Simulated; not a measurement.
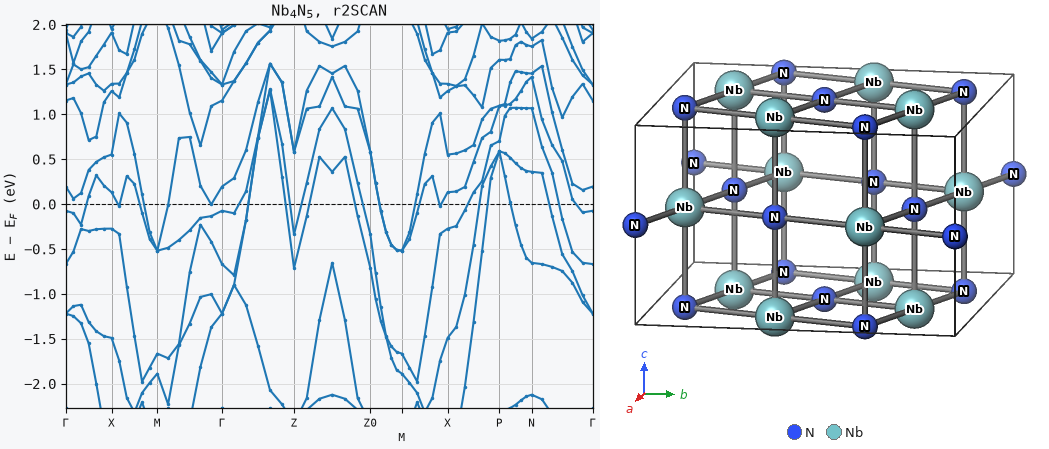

Write a caption that states what the plot shows.

Band structure of Nb₄N₅, space group I4/m, 9 atoms in the cell, a database entry, rescaled, beside the structure. DFT with r2SCAN, PAW plane waves, no spin polarisation, 7×7×7 k mesh, 500 eV cutoff. Energies are counted from the Fermi level. The path runs straight from each named point to the next. The path has few k points, so lines between them are rough.

A metal: bands cross the Fermi level along this path. At N the nearest levels lie 0.65 eV below and 0.36 eV above the Fermi level.

The electron count is odd and the run has no spin polarisation, so a magnetic state may lie lower. The atoms aren't at rest in this cell (largest force 1.8 eV/Å), so the relaxed material can differ.

Cost: the run behind this (9 atoms in its input) took 1.9 min (wall time) on one thread (processor not recorded). The program was a development build.
